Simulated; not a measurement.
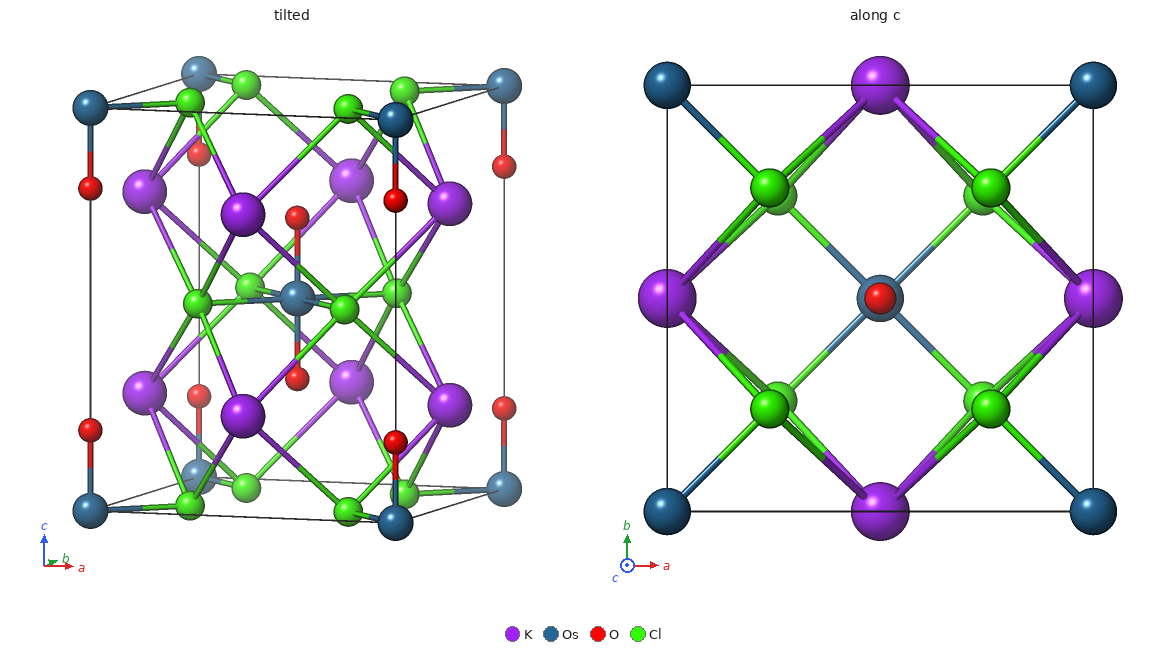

Crystal structure, ball-and-stick style, seen slightly off an axis and along the c axis. The frame is the conventional unit cell; atoms at its boundary are shown with their periodic copies. Cell: a = 7.01 Å, b = 7.01 Å, c = 8.78 Å, α = 90.00°, β = 90.00°, γ = 90.00°.

The geometry is that of a structure as deposited in the Crystallography Open Database, scaled to 100.8 % of the listed volume, without relaxation. It was run through an electronic-structure code as a DFT input.

### What is this?

This is K$_{2}$OsCl$_{4}$O$_{2}$. Symmetry: I4/mmm (No. 139), body-centred tetragonal lattice. Cell content: 4 K, 2 Os, 8 Cl, 4 O, that is 2 formula units. About every K there are eight Cl in a distorted cubic arrangement at about 3.3 Å. Os bonds to four Cl and two O in a distorted octahedral arrangement (about 2.4 Å to Cl, 1.8 Å to O). O is surrounded by one Os at about 1.8 Å. Around each Cl lie four K and one Os in a distorted square pyramidal arrangement (about 3.3 Å to K, 2.4 Å to Os). With all bonds counted the structure is a three-dimensional framework. Leaving out the bonds to K, what remains is separate OsCl4O2 groups.

The numbers come from an electronic-structure code, DFT, PAW plane waves, r2SCAN, using 500 eV cutoff, k-points about 0.25 Å⁻¹ apart, Methfessel-Paxton smearing of 0.052 eV, no spin polarisation.

### Metal or not?

A semiconductor at this level, with a gap of 1.88 eV on the k-mesh.

### What are the atomic charges by Bader's partition?

K +0.89 e; Os +2.11 e; Cl -0.57 e; O -0.80 e.

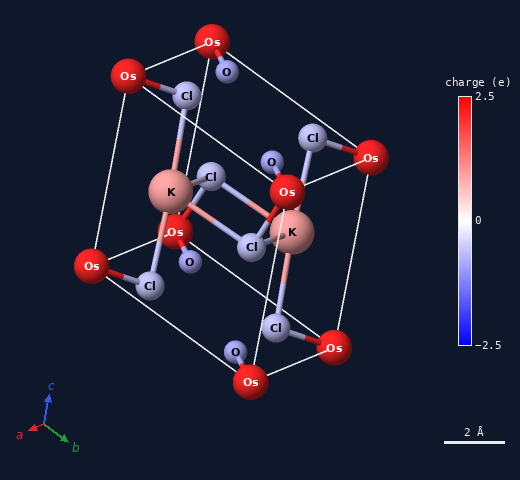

The atoms coloured by those charges. The run's cell of 9 atoms is drawn, so axes and origin can differ from the first picture.

### Is this the optimised geometry for these settings?

No. The largest force is 0.97 eV/Å, on O. The pressure is -0.6 GPa. The stress isn't hydrostatic: its largest component is 2.9 GPa in size.

The run behind this (9 atoms in its input) needed 65 s (wall time) on one thread (processor not recorded). The program was a development build.
